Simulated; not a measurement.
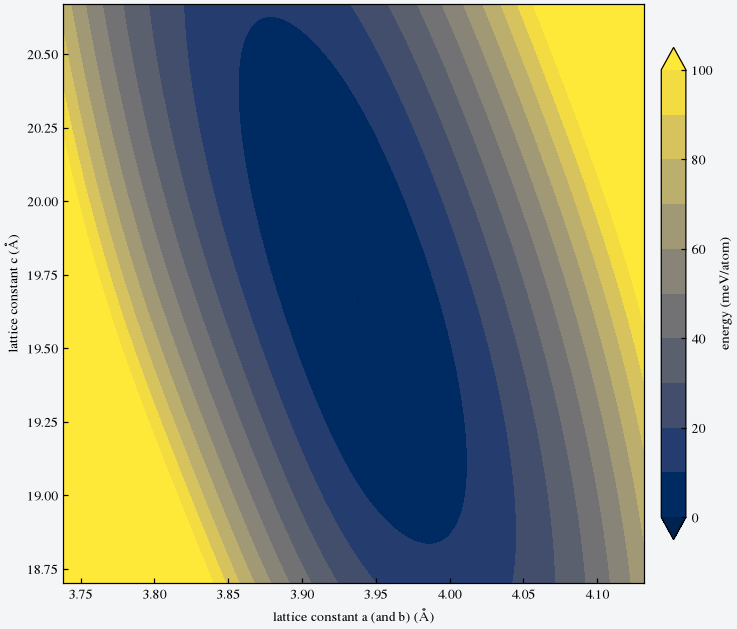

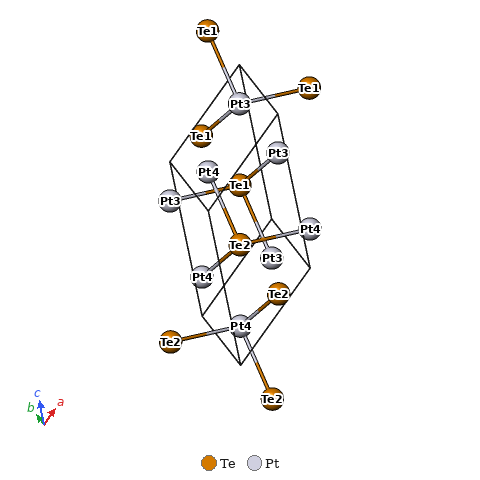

Energy landscape of TePt (R-3m, No. 166; 4 atoms in the cell). The energy is mapped over the lattice constants a and c of the conventional cell. First axis: lattice constant a (and b). Second axis: lattice constant c. Nothing is relaxed (fractional coordinates fixed). The scan uses a 5 × 5 grid. Points are written as (first, second). Energies: meV/atom, counted from the lowest grid point. These are results of DFT LDA, scalar-relativistic, plane waves, PAW, not measurements. Settings: cutoff 420 eV, k-mesh 12×12×12, gaussian smearing 0.15 eV, no spin polarisation.

Drawn: filled contours, one colour for all values above the top of the scale. Between grid points the surface is interpolated. The second picture is the structure at the lowest point

Where are the wells?

The lowest grid point is at (3.935 Å, 19.69 Å). It is the only kind of minimum in the scanned range. The highest grid point, (3.738 Å, 18.70 Å), lies 271 meV/atom above the lowest.

Each point was launched as `dft run input.yaml --threads 2 --pin off --max-ram 4096MiB --backend cpu --events-out ev --progress --plain --runs-dir out`. Time for the 25 points that were run: 16 min on 2 threads of Arm Neoverse N1, with other jobs on the host.

PAW datasets: the set soft_1.
